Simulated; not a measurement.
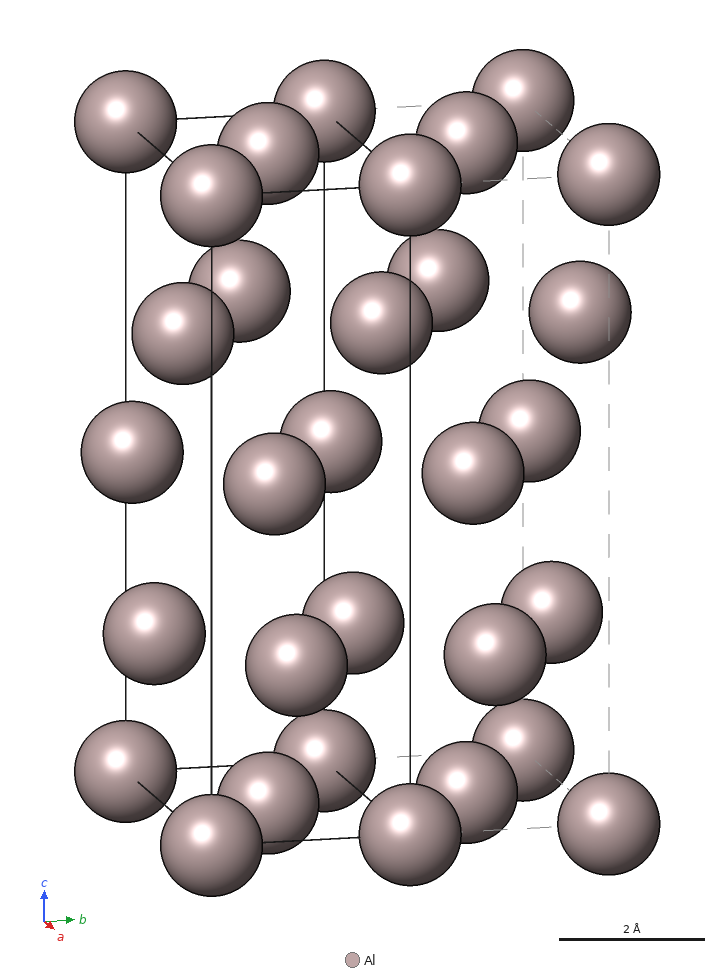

Spheres-only drawing of the structure, looking slightly off an axis. Solid lines give the conventional unit cell, repeated here 1×2×1 times.

Characterise what is shown.

The element is aluminium. Space group: Cm (No. 8). Lattice: base-centred monoclinic. The cell holds eight atoms.

The initial geometry was a structure listed in the Materials Project. The cell was then strained or its atoms displaced on purpose. It went into a calculation with the program.

At this level of theory the cell isn't at rest (compressed, at 4 GPa), so its distances can differ from those at equilibrium, the more so the softer the solid.

Timing: the PBE single point behind this (4 atoms in its input) took 14 s of wall time on one thread (processor not recorded). The program was a development build.
